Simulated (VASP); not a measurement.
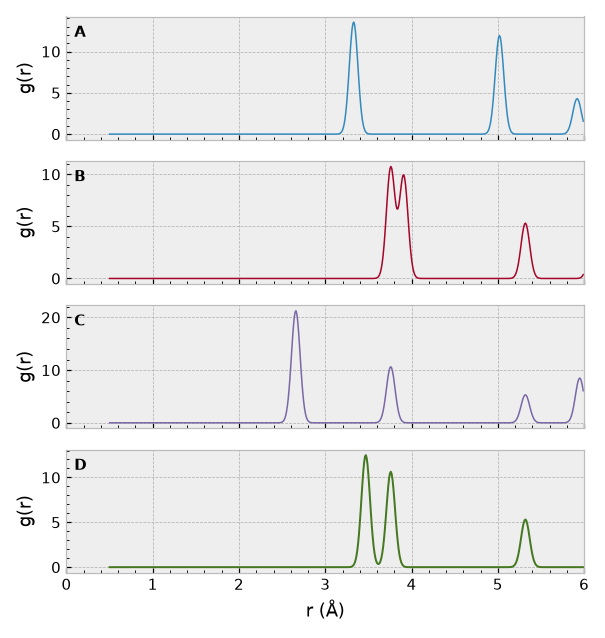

Calculated partial radial distribution functions of LuBrO, each distance broadened by a Gaussian of σ = 0.05 Å. It is based on an entry of the Crystallography Open Database, as set up for an electronic-structure calculation.

```cif
data_structure
_symmetry_space_group_name_H-M 'P4/nmm:1'
_symmetry_Int_Tables_number 129
_cell_length_a 3.7646
_cell_length_b 3.7646
_cell_length_c 8.3540
_cell_angle_alpha 90.000
_cell_angle_beta 90.000
_cell_angle_gamma 90.000
_cell_volume 118.39
loop_
_atom_site_label
_atom_site_type_symbol
_atom_site_symmetry_multiplicity
_atom_site_Wyckoff_symbol
_atom_site_fract_x
_atom_site_fract_y
_atom_site_fract_z
_atom_site_occupancy
Lu1 Lu 2 c 0.50000 0.00000 0.63276 1
Br1 Br 2 c 0.00000 0.50000 0.82820 1
O1 O 2 b 0.50000 0.50000 0.50000 1
```

The panels are unlabelled. Name the pair for each.

Answer. panel A is Br–O (first distance 3.33 Å); panel B is Br–Br (first distance 3.76 Å); panel C is O–O (first distance 2.66 Å); panel D is Lu–Lu (first distance 3.47 Å).

Give the first two coordination shells of each pair (distances closer than 0.12 Å counted as one shell; neighbours averaged over all atoms of the first element).

Answer.
```csv
pair,first shell (Å),neighbours in it,second shell (Å),neighbours in the second
Br–O,3.33,4 O per Br,5.02,8
Br–Br,3.76,4 Br per Br,3.91,4
O–O,2.66,4 O per O,3.76,4
Lu–Lu,3.47,4 Lu per Lu,3.76,4
```

The PBE single point behind this (6 atoms in its input) took 95 s of wall time on one MPI rank of Intel Xeon 6975P-C (Granite Rapids). The command was `mpirun -np 1 vasp_std > vasp.out`. The host was shared with other jobs, which can slow a run.
